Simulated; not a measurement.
# Two runs on FeB15N16

System: FeB15N16 (defect cell, 32 atoms in the cell, total charge −1).
Method of the first run: DFT PBE+D3(BJ), scalar-relativistic, plane waves, PAW, spin-polarised.

The structure derives from a Materials Project entry. Text and figures count atoms from 1; the logs count them from 0 in places.

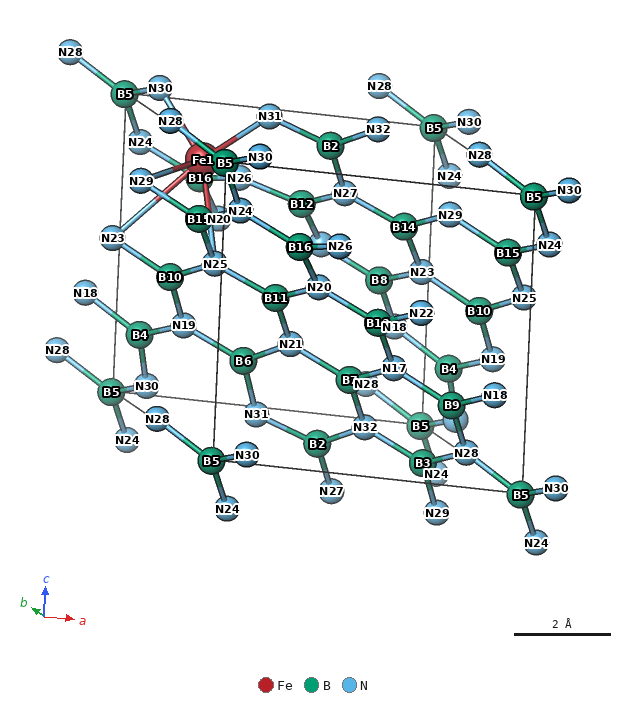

The starting structure (ball-and-stick view of the cell of the calculation, seen slightly off an axis; bonded neighbours outside the cell are drawn too; atoms are numbered from 1 in the order of the input). An atom can appear more than once, as a periodic image.

## Input file, the first run
```yaml
crystal:
  lattice:
    - [-5.0122276274, 2.8938109699, 3.2948837584]
    - [0.0, -5.7876219398, 3.2948837584]
    - [5.0122276274, 2.8938109699, 3.2948837584]
  atoms:
    - { symbol: Fe, position: [0.1322217607, 0.6302430143, 0.8766993973], spin: 4.0 }
    - { symbol: B, position: [0.4972110528, 0.4941919185, 0.9965709443] }
    - { symbol: B, position: [0.7634842541, 0.2637219167, 1.0148086699] }
    - { symbol: B, position: [0.9939782861, 0.7476835745, 0.2463862266] }
    - { symbol: B, position: [0.9939644731, 0.9974617343, 0.9965830642] }
    - { symbol: B, position: [0.2474157644, 0.4941855348, 0.2463574062] }
    - { symbol: B, position: [0.5163443227, 0.265851416, 0.2654923425] }
    - { symbol: B, position: [0.7634895632, 0.7659028247, 0.5126395469] }
    - { symbol: B, position: [0.7656447902, 1.0166053346, 0.265517224] }
    - { symbol: B, position: [1.0025479353, 0.5027763929, 0.497855334] }
    - { symbol: B, position: [0.2656270995, 0.2636802627, 0.5125929897] }
    - { symbol: B, position: [0.4972062659, 0.7476615275, 0.7431060271] }
    - { symbol: B, position: [0.5163398567, 1.0165758494, 0.5147568809] }
    - { symbol: B, position: [0.748725171, 0.5027961293, 0.751706419] }
    - { symbol: B, position: [1.0025359531, 0.2489313035, 0.7516749704] }
    - { symbol: B, position: [0.2474066354, 0.9974296277, 0.7430869014] }
    - { symbol: "N", position: [0.6029591229, 0.1031930804, 0.3521051876] }
    - { symbol: "N", position: [0.8466508183, 0.848359631, 0.3478995812] }
    - { symbol: "N", position: [0.0778976708, 0.5781353177, 0.3267446965] }
    - { symbol: "N", position: [0.348069107, 0.098928249, 0.595740167] }
    - { symbol: "N", position: [0.3480773016, 0.3468381125, 0.3478502648] }
    - { symbol: "N", position: [0.5987116903, 0.8483260624, 0.5957625853] }
    - { symbol: "N", position: [0.8408019288, 0.5908273921, 0.5899464758] }
    - { symbol: "N", position: [0.0778831844, 0.0778192522, 0.8270310923] }
    - { symbol: "N", position: [0.0905400345, 0.3409744409, 0.5898869438] }
    - { symbol: "N", position: [0.3156533996, 0.8163796771, 0.7943061671] }
    - { symbol: "N", position: [0.5776000785, 0.5781392253, 0.8270492747] }
    - { symbol: "N", position: [0.8466452924, 0.0989826972, 0.0972650222] }
    - { symbol: "N", position: [0.8407920509, 0.3410241617, 0.8397274975] }
    - { symbol: "N", position: [0.0463098404, 0.8164150574, 0.0650998898] }
    - { symbol: "N", position: [0.3148577884, 0.5492549073, 0.0614153171] }
    - { symbol: "N", position: [0.5987183841, 0.3468572927, 0.0972410353] }
  host:
    lattice:
      - [1.2530569068, 0.7234527425, 3.2948837584]
      - [-1.2530569068, 0.7234527425, 3.2948837584]
      - [0.0, -1.446905485, 3.2948837584]
    atoms:
      - { symbol: B, position: [0.9996975441, 0.9996975441, 0.9996975441] }
      - { symbol: "N", position: [0.3327354559, 0.3327354559, 0.3327354559] }
total_charge: -1
basis:
  ecutwfc: 420
  xc_grid: 2
kpoints:
  mp_grid: { grid: [2, 2, 2], shift: [0.5, 0.5, 0.5] }
hamiltonian:
  xc: pbe
  dispersion: d3bj
scf:
  occupations: { method: gaussian, width: 0.01 }
output:
  forces: true
  stress: false
  eigenvalues: true
  populations: true
  charged_corrections:
    defect_position: [0.24969754, 0.74969754, 0.99969754]
    epsilon: [[6.5997, 0.0, 0.0], [0.0, 6.5997, 0.0], [0.0, 0.0, 3.0904]]
  write_density: true
  write_potential: true
  elf: true
  volumetric_format: npy
magnetization:
  spin_polarized: true
relax:
  adjacent_minimum: "off"
  f_tol: 0.025
  max_steps: 45
```

Command:
```bash
dft run input.yaml --threads 4 --pin off --max-ram 10240MiB --backend cpu --events-out ev --progress --plain --runs-dir out
```

Hardware: 4 threads of Arm Neoverse V1, 24 GiB of memory available, shared host.

## Output, shortened to warnings, some set-up lines, iterations and results (the first run)
```
WARN: dispersion: an atom stands within reach of a switch of its C6 between two reference coordination numbers of its element: through that C6 alone, e_disp changes by 0.025 eV or more while the distances to its neighbours run over a stretch of 0.05 Å that contains this geometry (sites counted from 0 in the run's list of atoms or, in a supercell that it derives, in that cell's: here a list of 32) …
WARN: dispersion: an atom stands within reach of a switch of its C6 between two reference coordination numbers of its element: through that C6 alone, e_disp changes by 0.025 eV or more while the distances to its neighbours run over a stretch of 0.05 Å that contains this geometry (sites counted from 0 in the run's list of atoms or, in a supercell that it derives, in that cell's: here a list of 32) …
WARN: dispersion: an atom stands within reach of a switch of its C6 between two reference coordination numbers of its element: through that C6 alone, e_disp changes by 0.025 eV or more while the distances to its neighbours run over a stretch of 0.05 Å that contains this geometry (sites counted from 0 in the run's list of atoms or, in a supercell that it derives, in that cell's: here a list of 32) …
WARN: dispersion: an atom stands within reach of a switch of its C6 between two reference coordination numbers of its element: through that C6 alone, e_disp changes by 0.025 eV or more while the distances to its neighbours run over a stretch of 0.05 Å that contains this geometry (sites counted from 0 in the run's list of atoms or, in a supercell that it derives, in that cell's: here a list of 32) …
WARN: dispersion: an atom stands within reach of a switch of its C6 between two reference coordination numbers of its element: through that C6 alone, e_disp changes by 0.025 eV or more while the distances to its neighbours run over a stretch of 0.05 Å that contains this geometry (sites counted from 0 in the run's list of atoms or, in a supercell that it derives, in that cell's: here a list of 32) …
Basis set: ecut = 420 eV, 5603 PW (Γ), exchange–correlation on 90×90×90 points (8 copies of the dense FFT grid, shifted against one another)
Symmetry: 1 space group operations
k-points: 4 of 8 (time reversal used)
Initial density: superposition of atomic densities (chi_scale 0.1, normalization cell, long waves kept (reshape's long-wave potential 0.27 eV rms))
[...]
SCF iter   1: F=—  HF=-13011.334078 eV  |F-HF|=—  |Δ(HF+E_count)|=         —  Δρ=7.29e-2 (↑7.29e-2 ↓7.09e-2)  dr2=6.13e1  dr2_m=1.71e-1  M=4.000 μB ∫|m|=4.023 μB  β_m=0.30  …
SCF iter   2: F=—  HF=-13001.510249 eV  |F-HF|=—  |Δ(HF+E_count)|=    9.82e0  Δρ=4.62e-2 (↑4.56e-2 ↓4.62e-2)  dr2=2.78e1  dr2_m=1.08e-1  M=4.000 μB ∫|m|=4.043 μB  β_m=0.54  …
SCF iter   3: F=—  HF=-12994.308433 eV  |F-HF|=—  |Δ(HF+E_count)|=    7.20e0  Δρ=1.73e-2 (↑1.42e-2 ↓1.73e-2)  dr2=4.57e0  dr2_m=7.91e-2  M=4.000 μB ∫|m|=4.068 μB  β_m=0.72  …
SCF iter   4: F=—  HF=-12993.254689 eV  |F-HF|=—  |Δ(HF+E_count)|=    1.05e0  Δρ=1.54e-2 (↑1.54e-2 ↓9.08e-3)  dr2=1.34e0  dr2_m=3.92e-2  M=3.895 μB ∫|m|=4.001 μB  β_m=0.64  …
SCF iter   5: F=—  HF=-12993.109830 eV  |F-HF|=—  |Δ(HF+E_count)|=   1.45e-1  Δρ=3.92e-3 (↑3.41e-3 ↓3.92e-3)  dr2=3.51e-1  dr2_m=3.39e-3  M=3.898 μB ∫|m|=3.995 μB  β_m=0.79  …
[... 256 lines ...]
SCF iter   4: F=—  HF=-12993.733908 eV  |F-HF|=—  |Δ(HF+E_count)|=   1.93e-7  Δρ=6.24e-6 (↑1.84e-6 ↓6.24e-6)  dr2=6.33e-8  dr2_m=2.50e-8  M=4.000 μB ∫|m|=4.115 μB  β_m=0.79  …
SCF iter   5: F=-12993.733908 eV  HF=-12993.733908 eV  |F-HF|=5.31e-9  |Δ(HF+E_count)|=   4.96e-8  Δρ=8.20e-6 (↑1.34e-6 ↓8.20e-6)  dr2=5.67e-8  dr2_m=4.43e-8  M=4.000 μB …
SCF iter   6: F=-12993.733908 eV  HF=-12993.733908 eV  |F-HF|=2.04e-8  |Δ(HF+E_count)|=   3.28e-8  Δρ=7.00e-6 (↑1.58e-6 ↓7.00e-6)  dr2=5.91e-8  dr2_m=3.06e-8  M=4.000 μB …
SCF 24 converged in 6 iterations: F = -12993.733908 eV  dr2 = 5.91e-8
relax step  24: F+E_penalty+E_count = -12993.73390830 eV  Δ(F+E_penalty+E_count) = -4.353e-5 eV  max|allowed force component| = 1.132e-2 eV/Å  Δτ_max = 0.0016 Å  (6 SCF …
SCF converged after 6 iterations
Magnetization: 4.0000 μB (73.0000 up, 69.0000 down)
Absolute magnetization: 4.1154 μB (∫|ρ↑−ρ↓|, with the PAW one-centre terms)
Spin contamination: 0.0368 ħ² per cell (⟨S²⟩ above its minimum at these occupations)
Per-site moments (μB) at R_I (Å): [(2.8644987220529603, 0.7830613786901355), (0.0014321776001423837, 0.5751206628692167), (0.002452519974000205, 0.5885569051213347), (0.0030594770031445212, 0.5770061421475892), (0.0014283077524268888, 0.5750833798597769), (0.0030508666256941048, …
Free energy (F): -12993.733908 eV
Harris-Foulkes:  -12993.733908 eV  (|F-HF|=2.04e-8)
Internal energy: -12993.733908 eV  (E = F + TS)
E sigma→0 (E₀):  -12993.733908 eV
Fermi energy:    8.159875 eV
--- Per-component energies (eV) ---
  E_band       = -598.044348
  E_kinetic    = 3255.751461
  E_local      = -9189.153254  (includes V_loc(G=0)·N_el)
  E_nonlocal   = 1144.833071
  E_hartree    = 3407.952532
  E_xc         = -1571.448714
  E_vxc        = -1957.750267  (∫ρ·V_xc dr)
  E_paw        = -4601.366990  (= ΣΔE_a)
  E_vpaw       = -667.620248  (= ΣTr[D̂ρ^β])
  E_aug_tail   = 0.002503  (compensation charges beyond the density's cutoff)
  E_ewald      = -5435.379947
  E_disp       = -4.924571  (pairwise vdW)
  E_smearing   = -0.000000  (= −TS)
  E_closure    = -0.000000  (closes the sum)
  E_deformation_potential = -14.356188  (in the stress; not in F)
  Σ components = -12993.733908   (vs F -12993.733908, Δ=0.00e0)
--- Forces (eV/Å), atoms counted from 1 ---
  atom   1  Fe    -0.00051831     0.00676345    -0.01131849
[...]
```

The second run used a changed input.

## The two runs side by side

```csv
quantity,the first run,the second run
outcome,converged,converged
free energy per atom (eV),−406.0542,−406.5288
gap on the mesh (eV),0.44,0.23
net moment of the cell (μB),4.00,2.00
absolute moment of the cell (μB),4.12,2.23
largest force (eV/Å),0.013,0.026
SCF iterations,218,170
irreducible k-points,4,4
wall time (shared host),6.8 min,5.4 min
```

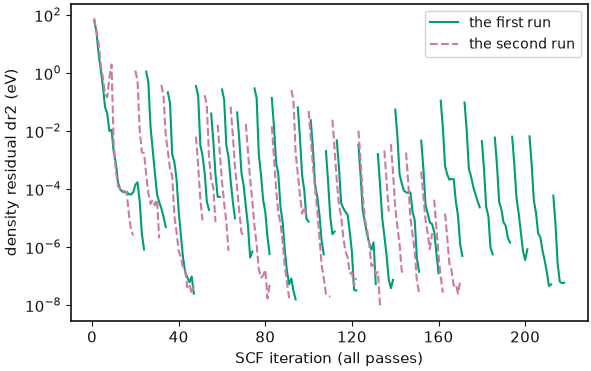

Convergence of the two runs: density residual dr2 against the SCF iteration. A break in a curve parts two SCF passes. The first run takes 218 iterations in all, and the second run takes 170.

Which change of the input explains these differences?

The change (lines with − go, lines with + come):
```diff
-total_charge: -1
+total_charge: 1
```

The total energies belong to different systems, so their difference says nothing on which is more stable or more accurate. The gap on the mesh goes from 0.44 to 0.23 eV. The net moment of the cell goes from 4.00 to 2.00 μB. A charged cell is computed with a uniform neutralising background, so its energy and pressure depend on the cell and aren't those of a real crystal. The SCF takes 170 iterations over all geometry steps against 218.

## Output, shortened to warnings, some set-up lines, iterations and results (the second run)
```
WARN: dispersion: an atom stands within reach of a switch of its C6 between two reference coordination numbers of its element: through that C6 alone, e_disp changes by 0.025 eV or more while the distances to its neighbours run over a stretch of 0.05 Å that contains this geometry (sites counted from 0 in the run's list of atoms or, in a supercell that it derives, in that cell's: here a list of 32) …
WARN: dispersion: an atom stands within reach of a switch of its C6 between two reference coordination numbers of its element: through that C6 alone, e_disp changes by 0.025 eV or more while the distances to its neighbours run over a stretch of 0.05 Å that contains this geometry (sites counted from 0 in the run's list of atoms or, in a supercell that it derives, in that cell's: here a list of 32) …
WARN: dispersion: an atom stands within reach of a switch of its C6 between two reference coordination numbers of its element: through that C6 alone, e_disp changes by 0.025 eV or more while the distances to its neighbours run over a stretch of 0.05 Å that contains this geometry (sites counted from 0 in the run's list of atoms or, in a supercell that it derives, in that cell's: here a list of 32) …
WARN: dispersion: an atom stands within reach of a switch of its C6 between two reference coordination numbers of its element: through that C6 alone, e_disp changes by 0.025 eV or more while the distances to its neighbours run over a stretch of 0.05 Å that contains this geometry (sites counted from 0 in the run's list of atoms or, in a supercell that it derives, in that cell's: here a list of 32) …
WARN: dispersion: an atom stands within reach of a switch of its C6 between two reference coordination numbers of its element: through that C6 alone, e_disp changes by 0.025 eV or more while the distances to its neighbours run over a stretch of 0.05 Å that contains this geometry (sites counted from 0 in the run's list of atoms or, in a supercell that it derives, in that cell's: here a list of 32) …
Basis set: ecut = 420 eV, 5603 PW (Γ), exchange–correlation on 90×90×90 points (8 copies of the dense FFT grid, shifted against one another)
Symmetry: 1 space group operations
k-points: 4 of 8 (time reversal used)
Initial density: superposition of atomic densities (chi_scale 0.1, normalization cell, long waves kept (reshape's long-wave potential 0.27 eV rms))
[...]
SCF iter   1: F=—  HF=-13029.789916 eV  |F-HF|=—  |Δ(HF+E_count)|=         —  Δρ=8.31e-2 (↑8.31e-2 ↓7.82e-2)  dr2=7.72e1  dr2_m=2.90e-1  M=4.000 μB ∫|m|=4.727 μB  β_m=0.30  …
SCF iter   2: F=—  HF=-13017.974184 eV  |F-HF|=—  |Δ(HF+E_count)|=    1.18e1  Δρ=4.92e-2 (↑4.86e-2 ↓4.92e-2)  dr2=2.98e1  dr2_m=2.49e-1  M=4.000 μB ∫|m|=4.193 μB  β_m=0.49  …
SCF iter   3: F=—  HF=-13009.772790 eV  |F-HF|=—  |Δ(HF+E_count)|=    8.20e0  Δρ=3.05e-2 (↑2.91e-2 ↓3.05e-2)  dr2=1.13e1  dr2_m=3.99e-1  M=4.000 μB ∫|m|=4.157 μB  β_m=0.49  …
SCF iter   4: F=—  HF=-13008.457068 eV  |F-HF|=—  |Δ(HF+E_count)|=    1.32e0  Δρ=1.75e-2 (↑1.75e-2 ↓1.19e-2)  dr2=1.99e0  dr2_m=2.08e-1  M=3.500 μB ∫|m|=3.721 μB  β_m=0.56  …
SCF iter   5: F=—  HF=-13008.187692 eV  |F-HF|=—  |Δ(HF+E_count)|=   2.69e-1  Δρ=1.79e-2 (↑1.79e-2 ↓1.00e-2)  dr2=6.69e-1  dr2_m=3.59e-1  M=2.743 μB ∫|m|=3.114 μB  β_m=0.58  …
[... 198 lines ...]
SCF iter   6: F=-13008.921238 eV  HF=-13008.921238 eV  |F-HF|=2.96e-8  |Δ(HF+E_count)|=   4.69e-8  Δρ=5.29e-6 (↑1.65e-6 ↓5.29e-6)  dr2=5.21e-8  dr2_m=1.64e-8  M=2.000 μB …
SCF iter   7: F=—  HF=-13008.921238 eV  |F-HF|=—  |Δ(HF+E_count)|=   3.98e-9  Δρ=2.59e-6 (↑1.22e-6 ↓2.59e-6)  dr2=2.47e-8  dr2_m=3.30e-9  M=2.000 μB ∫|m|=2.222 μB  β_m=0.97  …
SCF iter   8: F=-13008.921238 eV  HF=-13008.921238 eV  |F-HF|=5.79e-8  |Δ(HF+E_count)|=   1.60e-8  Δρ=4.30e-6 (↑1.44e-6 ↓4.30e-6)  dr2=6.77e-8  dr2_m=8.90e-9  M=2.000 μB …
SCF 19 converged in 8 iterations: F = -13008.921238 eV  dr2 = 6.77e-8
relax step  19: F+E_penalty+E_count = -13008.92123782 eV  Δ(F+E_penalty+E_count) = -2.501e-5 eV  max|allowed force component| = 2.165e-2 eV/Å  Δτ_max = 0.0005 Å  (8 SCF …
SCF converged after 8 iterations
Magnetization: 2.0000 μB (71.0000 up, 69.0000 down)
Absolute magnetization: 2.2280 μB (∫|ρ↑−ρ↓|, with the PAW one-centre terms)
Spin contamination: 0.0237 ħ² per cell (⟨S²⟩ above its minimum at these occupations)
Per-site moments (μB) at R_I (Å): [(1.4046963992680586, 0.7332119496834627), (0.0012430421371320613, 0.5939094588621445), (-3.725865623542276e-5, 0.5911383349851193), (0.003582616938614035, 0.5914190589355341), (0.0012245535028944192, 0.5913320023740453), (0.001211772534914277, 0.5939097525626932), …
Free energy (F): -13008.921238 eV
Harris-Foulkes:  -13008.921238 eV  (|F-HF|=5.79e-8)
Internal energy: -13008.921238 eV  (E = F + TS)
E sigma→0 (E₀):  -13008.921238 eV
Fermi energy:    6.429070 eV
--- Per-component energies (eV) ---
  E_band       = -651.016398
  E_kinetic    = 3217.245493
  E_local      = -9374.752238  (includes V_loc(G=0)·N_el)
  E_nonlocal   = 1129.786988
  E_hartree    = 3482.127783
  E_xc         = -1550.852831
  E_vxc        = -1930.838327  (∫ρ·V_xc dr)
  E_paw        = -4593.283347  (= ΣΔE_a)
  E_vpaw       = -656.735184  (= ΣTr[D̂ρ^β])
  E_aug_tail   = 0.002403  (compensation charges beyond the density's cutoff)
  E_ewald      = -5314.266994
  E_disp       = -4.928495  (pairwise vdW)
  E_smearing   = -0.000000  (= −TS)
  E_closure    = -0.000000  (closes the sum)
  E_deformation_potential = 14.356188  (in the stress; not in F)
  Σ components = -13008.921238   (vs F -13008.921238, Δ=0.00e0)
--- Forces (eV/Å), atoms counted from 1 ---
  atom   1  Fe     0.00814720    -0.01244025     0.02165172
[...]
```

For both runs: The cell is charged and computed with a neutralising background, so its energy and pressure depend on the cell and aren't those of a real crystal. Semilocal DFT without U tends to delocalise the d electrons of such compounds and to underestimate the gap.
